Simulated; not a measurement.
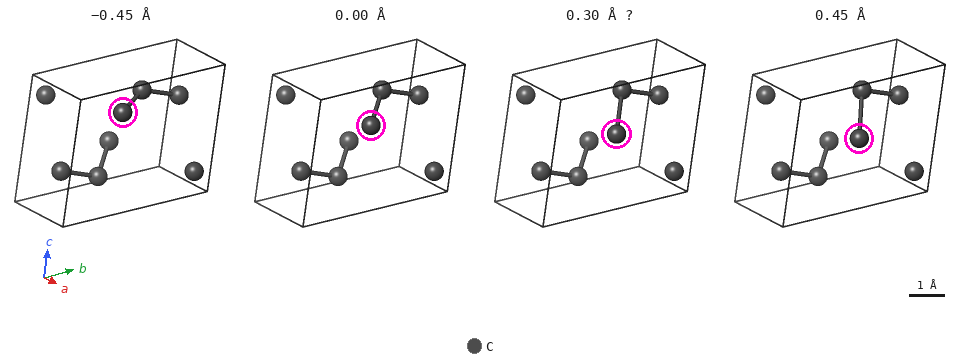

A scan of a crystal of C (C2/m): a C atom (one in each cell of 8 atoms) is moved towards the nearest copy of atom 5 (C) at 1.412 Å, all else fixed. A ball-and-stick model of the cell of the calculation, seen slightly off an axis. The ringed atoms are those of the scanned coordinate.

Computed with DFT LDA, scalar-relativistic, plane waves, PAW. Settings: plane-wave cutoff 420 eV; k-point mesh 8 × 8 × 8; occupations gaussian; smearing width 0.05 eV; no spin polarisation. Energies (free energies at the smearing named) are counted from the relaxed crystal.

```json
{"displacement (Å)": "−0.450", "energy change (eV/cell)": "4.52"}
{"displacement (Å)": "−0.300", "energy change (eV/cell)": "2.29"}
{"displacement (Å)": "−0.150", "energy change (eV/cell)": "0.65"}
{"displacement (Å)": "0.000", "energy change (eV/cell)": "0.00"}
{"displacement (Å)": "0.075", "energy change (eV/cell)": "0.20"}
{"displacement (Å)": "0.150", "energy change (eV/cell)": "0.85"}
{"displacement (Å)": "0.225", "energy change (eV/cell)": "2.08"}
{"displacement (Å)": "0.300", "energy change (eV/cell)": "?"}
{"displacement (Å)": "0.375", "energy change (eV/cell)": "7.18"}
{"displacement (Å)": "0.450", "energy change (eV/cell)": "11.76"}
```

One row is withheld. What is its energy?

A straight line between the two neighbours gives 4.63 eV/cell. A cubic through the four nearest rows (0.150, 0.225, 0.375, 0.450) gives, with Lagrange weights, (−0.1667)(0.85) + (0.6667)(2.08) + (0.6667)(7.18) + (−0.1667)(11.76) = 4.07 eV/cell. The calculation gives 4.10 eV/cell, so the cubic is 0.03 eV/cell too low and the straight line 0.53 eV/cell too high, as the curve bends upwards here.

The whole profile:

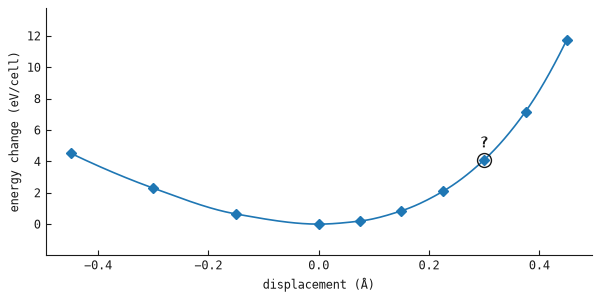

Time and hardware: 10 of the runs behind this (LDA single point; inputs of 8 atoms) took 4.8 to 13 s of wall time each (median 9 s), on one thread of virtual AMD Turin (Zen 5). Launch command: `dft run input.yaml --threads 1 --pin off --max-ram 2560MiB --backend cpu --events-out ev --progress --plain --runs-dir out`. The hosts were shared, and the program was a development build.
